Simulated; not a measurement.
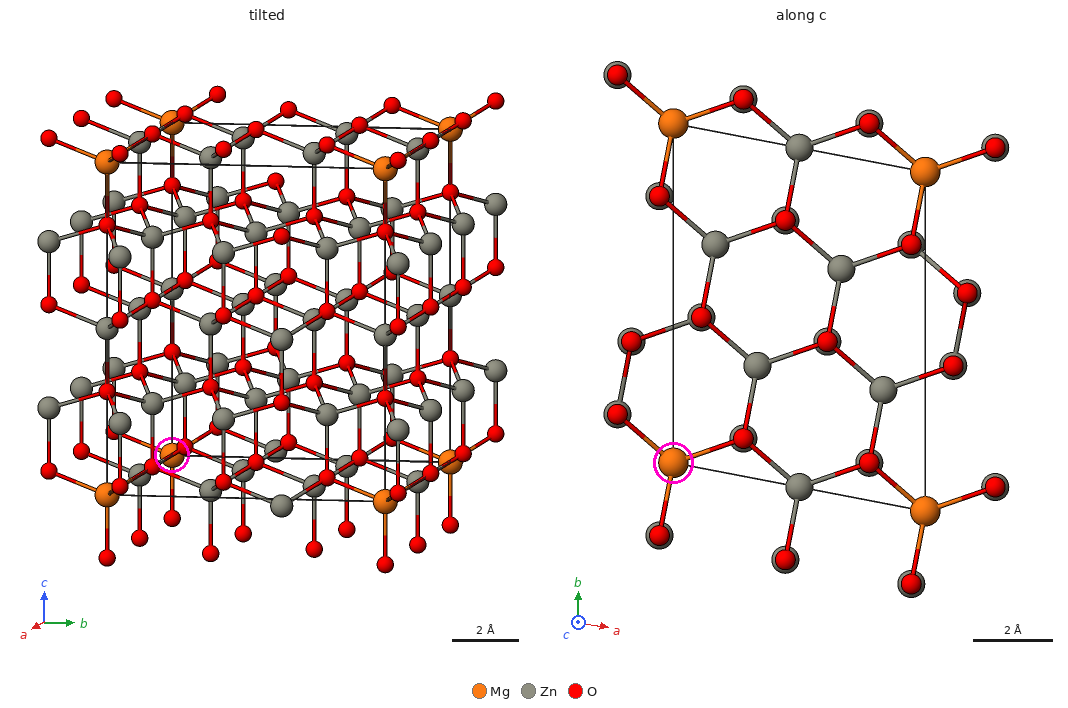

Ball-and-stick drawing of the structure, looking slightly off an axis and along the c axis. The lines enclose the cell (the run's own, in a reduced setting); boundary atoms appear with their images. Every bond is drawn to its end, so some atoms lie outside the box.

The cell measures a = 6.50 Å, b = 8.60 Å, c = 10.41 Å, α = 90.00°, β = 90.00°, γ = 100.89°.

The composition is MgZn₂₃O₂₄.

Question: What lies around Zn?

Answer: Four O in a tetrahedral arrangement at about 2.0 Å.

Question: What is the environment of the ringed atom?

Answer: It is the only magnesium atom in the cell, bonded to four O in a tetrahedral arrangement at about 2.0 Å.

Question: Describe the connectivity.

Answer: The bonds build a three-dimensional framework.

Provenance: a measured structure from the Crystallography Open Database, repeated into a supercell with a point defect put in. Earlier steps of the study may have refined or changed the cell and positions. It was run through an electronic-structure code as a DFT input.

At this level of theory the cell isn't at rest (compressed, at 5 GPa), so its distances can differ from those at equilibrium, the more so the softer the solid.

Run time: a run of the calculation behind this (48 atoms in its input) needed 49 s of wall time on 4 threads of Arm Neoverse V2, with a peak memory of 3.2 GiB. Command: `dft run input.yaml --threads 4 --pin off --max-ram 8192MiB --backend cpu --events-out ev --progress --plain --runs-dir out`. The host was shared with other jobs. The program was a development build.
